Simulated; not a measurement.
System: SnPS3, space group Pc, 20 atoms in the cell.

```
Sn P S
1.0
     6.52995    0.00000   -0.06874
     0.00000    7.46545    0.00000
    -6.61446    0.00000    9.49613
Sn P S
4 4 12
Direct
  0.83027 0.88860 0.53708
  0.83027 0.11140 0.03708
  0.18210 0.61135 0.97362
  0.18210 0.38865 0.47362
  0.51960 0.35853 0.32489
  0.51960 0.64147 0.82489
  0.49268 0.14142 0.18577
  0.49268 0.85858 0.68577
  0.15613 0.55899 0.72798
  0.15613 0.44101 0.22798
  0.72177 0.44578 0.81401
  0.72177 0.55422 0.31401
  0.34283 0.75149 0.49196
  0.34283 0.24851 0.99196
  0.85616 0.94105 0.78266
  0.85616 0.05895 0.28266
  0.29054 0.05429 0.69665
  0.29054 0.94571 0.19665
  0.66943 0.74857 0.01868
  0.66943 0.25143 0.51868
```

Computed with an electronic-structure code: DFT, r2SCAN, plane waves, PAW, no spin polarisation, 6×4×4 k mesh, 500 eV cutoff.

What will the density of states look like?

There is a gap; over the k points computed it is 1.84 eV (indirect; the smallest direct gap is 2.00 eV). The upper group of valence states starts about 8.5 eV under the valence-band top, with a gap beneath it; it holds about 80 electrons a cell.

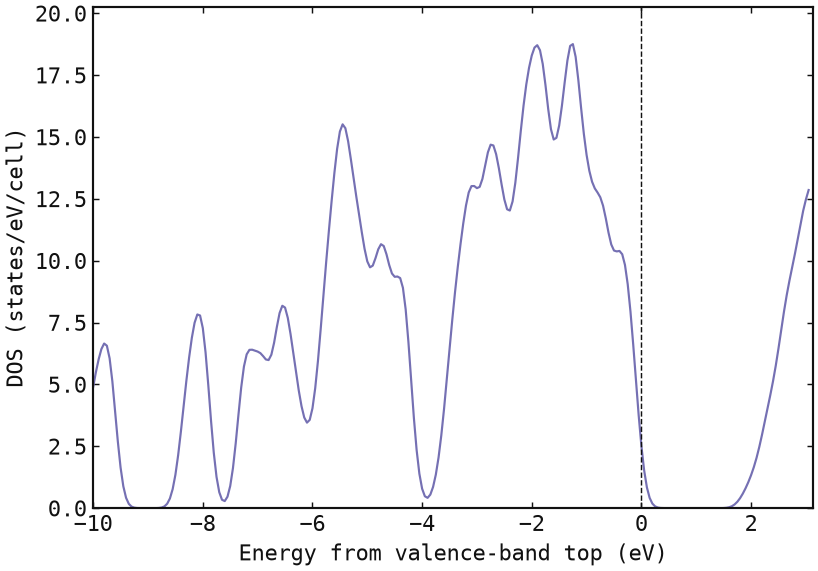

Density of states. Energies are counted from the top of the valence band. The curve is built from the levels of the k mesh with Gaussians 0.3 eV wide, which also blur the band edges.

Cost: the r2SCAN single point behind this (20 atoms in its input) took 38 s of wall time on one NVIDIA H100 GPU, with 2 threads of AMD EPYC 7R13 (Zen 3). The host was shared, so the time is rough. The program was a development build.
